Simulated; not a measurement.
Here is a crystal structure:

```yaml
crystal:
  lattice:
    - [6.31818, 0.00000, 0.00000]
    - [0.00000, 6.31818, 0.00000]
    - [0.00000, 0.00000, 8.63526]
  atoms:
    - { symbol: Al, position: [0.00000, 0.00000, 0.84202] }
    - { symbol: Al, position: [0.00000, 0.00000, 0.32465] }
    - { symbol: Ga, position: [0.25000, 0.25000, 0.06596] }
    - { symbol: Ga, position: [0.25000, 0.25000, 0.58334] }
    - { symbol: Ga, position: [0.75000, 0.25000, 0.06596] }
    - { symbol: Ga, position: [0.75000, 0.25000, 0.58334] }
    - { symbol: Ga, position: [0.00000, 0.50000, 0.84202] }
    - { symbol: Ga, position: [0.00000, 0.50000, 0.32465] }
    - { symbol: N, position: [0.74497, 0.50000, 0.19791] }
    - { symbol: N, position: [0.74497, 0.50000, 0.71528] }
    - { symbol: N, position: [0.25503, 0.50000, 0.19791] }
    - { symbol: N, position: [0.25503, 0.50000, 0.71528] }
    - { symbol: N, position: [0.00000, 0.24497, 0.96876] }
    - { symbol: N, position: [0.00000, 0.24497, 0.45139] }
    - { symbol: N, position: [0.00000, 0.75503, 0.96876] }
    - { symbol: N, position: [0.00000, 0.75503, 0.45139] }
    - { symbol: Al, position: [0.50000, 0.50000, 0.84202] }
    - { symbol: Al, position: [0.50000, 0.50000, 0.32465] }
    - { symbol: Ga, position: [0.75000, 0.75000, 0.06596] }
    - { symbol: Ga, position: [0.75000, 0.75000, 0.58334] }
    - { symbol: Ga, position: [0.25000, 0.75000, 0.06596] }
    - { symbol: Ga, position: [0.25000, 0.75000, 0.58334] }
    - { symbol: Ga, position: [0.50000, 0.00000, 0.84202] }
    - { symbol: Ga, position: [0.50000, 0.00000, 0.32465] }
    - { symbol: N, position: [0.24497, 0.00000, 0.19791] }
    - { symbol: N, position: [0.24497, 0.00000, 0.71528] }
    - { symbol: N, position: [0.75503, 0.00000, 0.19791] }
    - { symbol: N, position: [0.75503, 0.00000, 0.71528] }
    - { symbol: N, position: [0.50000, 0.74497, 0.96876] }
    - { symbol: N, position: [0.50000, 0.74497, 0.45139] }
    - { symbol: N, position: [0.50000, 0.25503, 0.96876] }
    - { symbol: N, position: [0.50000, 0.25503, 0.45139] }
```

Q: Describe what this structure looks like.

A: The stoichiometry is AlGa3N4. It is base-centred orthorhombic, space group Cmm2 (No. 35). One cell contains 4 Al, 12 Ga, 16 N, 32 atoms in all. The polyhedra are AlN4 tetrahedra; they share no atoms with one another. Al is linked to four N in a tetrahedral arrangement at 1.90 Å. Ga is linked to four N in a distorted tetrahedral arrangement at 1.79 to 1.95 Å. About every N there are three Ga and one Al in a distorted tetrahedral arrangement (1.79 to 1.95 Å to Ga, 1.90 Å to Al). The bonds build a three-dimensional framework.

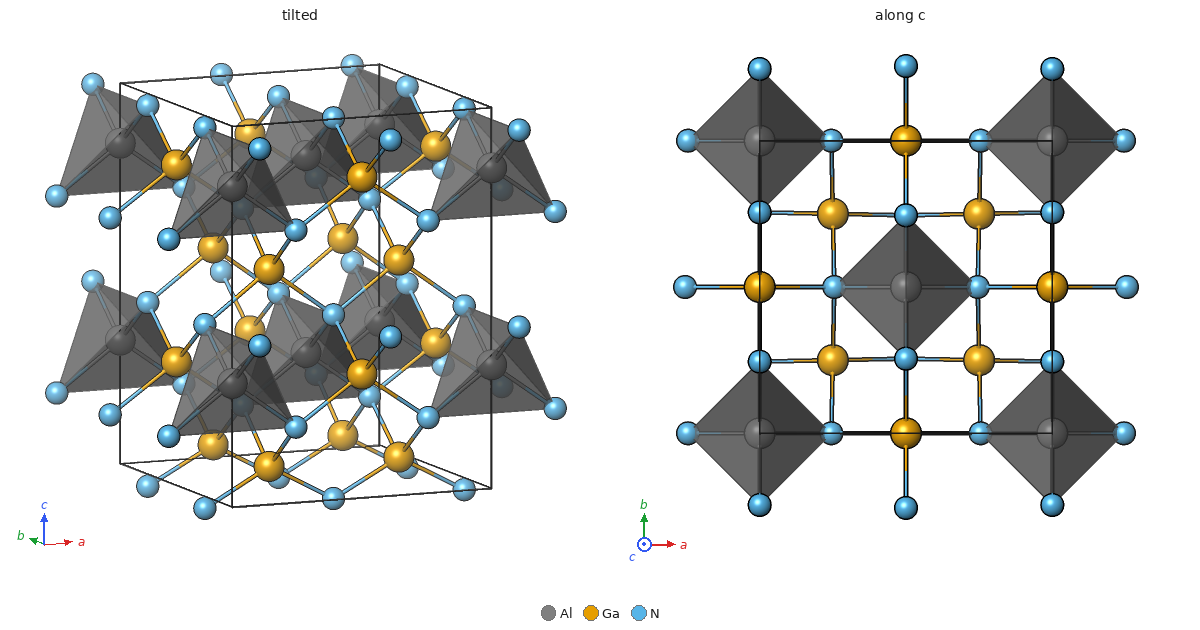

Structure drawing (polyhedral), viewed slightly off an axis and along the c axis. The wireframe shows the conventional unit cell. Some neighbours outside the box are added.

The model was built from a structure listed in the Materials Project. The crystal was then opened or pressed together across a cut. The program was used for an electronic-structure calculation on it.

At this level of theory the run's own cell isn't at rest (compressed, at 8 GPa and forces up to 3.9 eV/Å), so its distances can differ from those at equilibrium, the more so the softer the solid.

The PBEsol single point behind this (16 atoms in its input) took 18 s of wall time on 2 threads of Arm Neoverse V1, with a peak memory of 0.56 GiB. Launch command: `dft run input.yaml --threads 2 --pin off --max-ram 5120MiB --backend cpu --events-out ev --progress --plain --runs-dir out`. The host was shared, and the program was a development build.
